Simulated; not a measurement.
## Single-point calculation of VPbO$_{3}$ (part 1 of 3)

System: VPbO$_{3}$ (5 atoms in the cell).
Method: DFT PBE+U+J, spin-orbit coupling, plane waves, PAW, U = 7 eV, J = 0.5 eV on V atom 1 d.

The structure derives from an entry of the Crystallography Open Database. It belongs to a series of runs on one base structure; here: random orbitals: random, high filling. Figures and captions count atoms from 1; the log counts them from 0 in places.

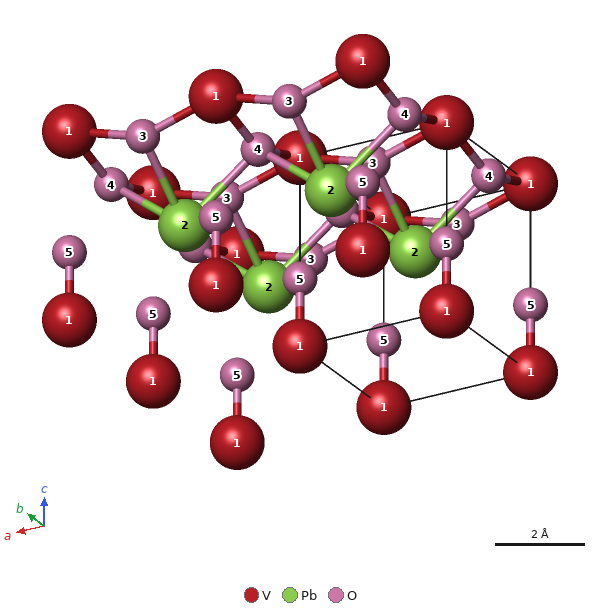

**Figure 1.** The structure (ball-and-stick view of the cell of the calculation, repeated 2 × 2 × 1, seen at an oblique angle; atoms are numbered from 1 in the order of the input).

### Input file
```yaml
crystal:
  lattice:
    - [3.80004987, 0.0, 0.0]
    - [0.0, 3.80004987, 0.0]
    - [0.0, 0.0, 4.67029984]
  atoms:
    - { symbol: V, position: [0.0, 0.0, 0.0], spin: 1.0, spin_axis: [1.0, 0.0, 0.0] }
    - { symbol: Pb, position: [0.5, 0.5, 0.5708] }
    - { symbol: O, position: [0.5, 0.0, 0.8806] }
    - { symbol: O, position: [0.0, 0.5, 0.8806] }
    - { symbol: O, position: [0.0, 0.0, 0.358] }
basis:
  ecutwfc: 420
  ecutrho_ratio: 4
kpoints:
  mp_grid: { grid: [5, 5, 4] }
hamiltonian:
  xc: pbe
  hubbard:
    sites:
      - { site: 0, l: d, u: 7.0, j: 0.5, starting_ns: [{ occupation_matrix: s0 }] }
    occupation_matrices:
      s0:
        spinor_matrix:
          - [[0.06202, 0.0], [0.00167, -0.02628], [-0.05704, -0.0156], [0.04803, 0.09868], [0.02843, 0.03391], [0.04202, 0.0], [0.00167, -0.02628], [-0.05704, -0.0156], [0.04803, 0.09868], [0.02843, 0.03391]]
          - [[0.00167, 0.02628], [0.0365, 0.0], [0.00749, -0.0363], [-0.05981, 0.03396], [-0.02008, 0.01913], [0.00167, 0.02628], [0.0165, 0.0], [0.00749, -0.0363], [-0.05981, 0.03396], [-0.02008, 0.01913]]
          - [[-0.05704, 0.0156], [0.00749, 0.0363], [0.10323, 0.0], [-0.10183, -0.11614], [-0.05118, -0.03549], [-0.05704, 0.0156], [0.00749, 0.0363], [0.08323, 0.0], [-0.10183, -0.11614], [-0.05118, -0.03549]]
          - [[0.04803, -0.09868], [-0.05981, -0.03396], [-0.10183, 0.11614], [0.30665, 0.0], [0.11213, -0.028], [0.04803, -0.09868], [-0.05981, -0.03396], [-0.10183, 0.11614], [0.28665, 0.0], [0.11213, -0.028]]
          - [[0.02843, -0.03391], [-0.02008, -0.01913], [-0.05118, 0.03549], [0.11213, 0.028], [0.0666, 0.0], [0.02843, -0.03391], [-0.02008, -0.01913], [-0.05118, 0.03549], [0.11213, 0.028], [0.0466, 0.0]]
          - [[0.04202, 0.0], [0.00167, -0.02628], [-0.05704, -0.0156], [0.04803, 0.09868], [0.02843, 0.03391], [0.06202, 0.0], [0.00167, -0.02628], [-0.05704, -0.0156], [0.04803, 0.09868], [0.02843, 0.03391]]
          - [[0.00167, 0.02628], [0.0165, 0.0], [0.00749, -0.0363], [-0.05981, 0.03396], [-0.02008, 0.01913], [0.00167, 0.02628], [0.0365, 0.0], [0.00749, -0.0363], [-0.05981, 0.03396], [-0.02008, 0.01913]]
          - [[-0.05704, 0.0156], [0.00749, 0.0363], [0.08323, 0.0], [-0.10183, -0.11614], [-0.05118, -0.03549], [-0.05704, 0.0156], [0.00749, 0.0363], [0.10323, 0.0], [-0.10183, -0.11614], [-0.05118, -0.03549]]
          - [[0.04803, -0.09868], [-0.05981, -0.03396], [-0.10183, 0.11614], [0.28665, 0.0], [0.11213, -0.028], [0.04803, -0.09868], [-0.05981, -0.03396], [-0.10183, 0.11614], [0.30665, 0.0], [0.11213, -0.028]]
          - [[0.02843, -0.03391], [-0.02008, -0.01913], [-0.05118, 0.03549], [0.11213, 0.028], [0.0466, 0.0], [0.02843, -0.03391], [-0.02008, -0.01913], [-0.05118, 0.03549], [0.11213, 0.028], [0.0666, 0.0]]
    ns_hold: { iters: 12 }
scf:
  occupations: { method: gaussian, width: 0.05 }
  lower_state_search: "off"
  max_iter: 150
output:
  forces: true
  stress: true
  eigenvalues: true
  populations: true
  hubbard: { sites: [{ site: 0, l: d }] }
  write_density: true
  write_potential: true
  elf: true
  volumetric_format: npy
magnetization:
  noncollinear: true
  spin_orbit: true
```

Hardware: 4 threads of Arm Neoverse V2, 24 GiB of memory available, shared host.

Command:
```bash
dft run input.yaml --threads 4 --pin off --max-ram 6144MiB --backend cpu --events-out ev --progress --plain --runs-dir out
```

### Log
```
Warning: crystal.symmetry: narrowed to the stabiliser of the occupation matrices — unitary ops 2 → 1, anti-unitary 2 → 0; lowered by the specified shell (site 0, l: d); largest admitted image defect 1.1e-16, smallest excluded 2.0e-1 — at a splitting's scale: the group the occupation matrices' own texture admits
Warning: output.stress: scf.convergence.dr2_threshold = 1e-7 eV (the SCF's general default) is looser than the 5e-10 eV advised for a printed stress (1e-10 eV for each atom of the cell: 5). What an SCF threshold leaves in a stress goes as its square root, and in the free energy as the threshold itself, and one threshold admits the most on a small cell: of the crystals measured, under no hybrid functional and no lock of the moments, on runs that ended without the residual-converged pass, on stresses that held no estimate of that error, the worst erred by over 100 MPa in a component at 1e-7 eV an atom and by under 5 at 1e-10. Set scf.convergence.dr2_threshold to 5e-10 eV or tighter. The threshold is an SCF's pass mark: one that does not reach it within its budget of iterations ends unconverged, or closes short of it on a stop that the run arms, and scf.convergence.dr2_threshold's page says what that costs each kind of run
V: projections on atomic orbitals take those of the free atom [Ne] 3s2 3p6 3d3 4s2, of charge +0.00 (hamiltonian.pseudopotentials.projection_atoms); the dataset's partial waves leave at most 4.1e-10 of an orbital's norm unspanned inside its sphere
Pb: projections on atomic orbitals take those of the free atom [Xe 4f14] 5d10 6s2 6p2, of charge +0.00 (hamiltonian.pseudopotentials.projection_atoms); the dataset's partial waves leave at most 4.5e-6 of an orbital's norm unspanned inside its sphere
O: projections on atomic orbitals take those of the free atom [He] 2s2 2p4, of charge +0.00 (hamiltonian.pseudopotentials.projection_atoms); the dataset's partial waves leave at most 1.5e-11 of an orbital's norm unspanned inside its sphere
Engine: dft, aarch64-unknown-linux-gnu
Pseudopotentials: kind: paw_fr
Pseudopotential: V, paw_fr, valence charge 13, recommended cutoff 420 eV (normal), V.paw#standard-fr
Pseudopotential: Pb, paw_fr, valence charge 14, recommended cutoff 420 eV (normal), Pb.paw#standard-fr
Pseudopotential: O, paw_fr, valence charge 6, recommended cutoff 420 eV (normal), O.paw#standard-fr
Functional definition: PBE
  parameter kappa = 0.804
  parameter beta = 0.06672455060314922
  exchange = pbe_x(kappa = kappa, mu = beta*pi^2/3)
  correlation = pbe_c(beta = beta)
Crystal: 5 atoms, lattice volume = 67.441 Å³
Basis set: ecut = 420 eV, 1303 PW (Γ), exchange–correlation on 54×54×64 points (8 copies of the dense FFT grid, shifted against one another)
Bands: 56, of which v1, the nominal top of the filled ones, is band 45 counted from 1 (44 counted from 0)
Symmetry: 1 space group operations
k-points: 100
Projection manifold: j_resolved (fully-relativistic pseudo-atomic orbitals)
Non-local potential: V, projectors of the file, l = 0: 3, l = 1: 4, l = 2: 6, l = 3: 2
Non-local potential: Pb, projectors of the file, l = 0: 2, l = 1: 4, l = 2: 4, l = 3: 4
Non-local potential: O, projectors of the file, l = 0: 2, l = 1: 4, l = 2: 2
PAW form: soft (Blöchl's): semilocal exchange-correlation on the pseudo side does not see the compensation charge
PAW one-centre angular grid: V, 590 points (default); XC on 64 Gauss nodes
PAW one-centre angular grid: Pb, 590 points (default); XC on 96 Gauss nodes
PAW one-centre angular grid: O, 110 points (default); XC on 64 Gauss nodes
Initial density: superposition of atomic densities (chi_scale 0.1, normalization cell, long waves kept (reshape's long-wave potential 0.01 eV rms))
Starting moments: Σ|m| = 1 μB on 1 of 5 sites
Initial wavefunctions: pseudopotential atomic-orbital guess
Functional: x = pbe(κ = 0.804, μ = 0.2195149727645171), c = pbe(β = 0.06672455060314922)
```

Cost: the run behind this (5 atoms in its input) took 4 min on 4 threads of Arm Neoverse V2. The machine was shared, so the time is rough. The program was a development build.
